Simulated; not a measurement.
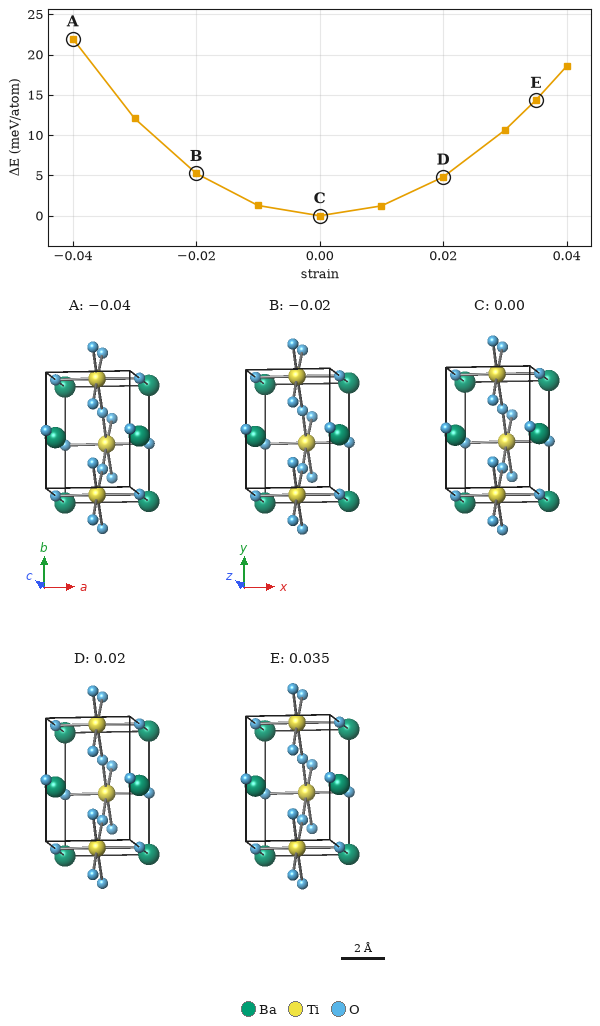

A scan of solid BaTiO3 (Amm2): the cell is strained along y alone, with the atoms kept at their fractional coordinates. x, y and z are the Cartesian axes of the input. The lettered frames are marked on the plot. The picture is a ball-and-stick view of the conventional cell (2 times the calculation's cell), seen along the c axis, with a slight tilt. Lengths and directions refer to the drawn axes.

All numbers below come from an electronic-structure code, DFT PBE+U, scalar-relativistic, plane waves, PAW. Set-up: plane-wave cutoff 420 eV; k-point mesh 6 × 6 × 6; occupations gaussian; smearing width 0.05 eV; U Ti 4.0 eV; no spin polarisation. Energies (free energies at the smearing named) are counted from the relaxed crystal.

### Read off the main features of the energy profile.

Of the computed points the lowest is at the strain 0.00, 0.0 meV/atom. The curvature at zero strain, (1/V) d²E/dε², is about 300 GPa; it is C₂₂ with clamped ions. The distortion keeps the space group Amm2. At the strain −0.04 the cell of the drawing goes b 5.747 → 5.517 Å.

The computed points:

| strain | ΔE (meV/atom) |
| --- | --- |
| −0.040 | 22.0 |
| −0.030 | 12.1 |
| −0.020 | 5.2 |
| −0.010 | 1.3 |
| 0.000 | 0.0 |
| 0.010 | 1.2 |
| 0.020 | 4.8 |
| 0.030 | 10.6 |
| 0.035 | 14.3 |
| 0.040 | 18.5 |

Run times: 10 of the runs behind this (PBE+U single point; inputs of 5 atoms) took 14 to 17 s of wall time each (median 14 s), on one thread of Arm Neoverse V2. Launch command: `dft run input.yaml --threads 1 --pin off --max-ram 2560MiB --backend cpu --events-out ev --progress --plain --runs-dir out`. The hosts were shared, so the times are rough. The program was a development build.
